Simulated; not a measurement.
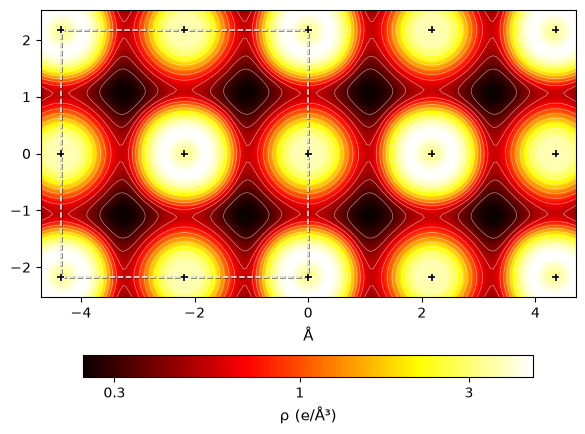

The valence pseudo-density on a plane through atoms (crosses mark nuclei in the plane).

Theory: DFT PBE, scalar-relativistic, plane waves, PAW.

Candidates:
A. ZnS, a = 5.41 Å, b = 5.41 Å, c = 5.41 Å, α = 90.00°, β = 90.00°, γ = 90.00°. Space group F-43m; started from the ZnS prototype.
B. TaF₃, a = 3.90 Å, b = 3.90 Å, c = 3.90 Å, α = 90.00°, β = 90.00°, γ = 90.00°. Space group Pm-3m; started from the TaF3 prototype; computed pressure about 26 GPa in this cell; spin-polarised.
C. TaN, a = 4.36 Å, b = 4.36 Å, c = 4.36 Å, α = 90.00°, β = 90.00°, γ = 90.00°. Space group Fm-3m; started from the TaN prototype; computed pressure about 15 GPa in this cell; the program warned that a starting moment wasn't kept; spin-polarised, but the moments vanished.

Question: Which system is this?

Answer: Candidate C: TaN on the (010) plane of the conventional cell, which holds Ta and N. Ta–N (2.18 Å): ρ at the midpoint is about 0.56 e/Å³. Ta–Ta (3.08 Å): ρ at the midpoint is about 0.24 e/Å³.

Cost: 3 timed runs behind this (inputs of 2 to 4 atoms) took 3.5 to 4.1 s of wall time each, on 4 threads of Arm Neoverse V1 or Arm Neoverse V2. Of these: PBE single point, 3.5 s. The hosts were shared with other jobs. The program was a development build.
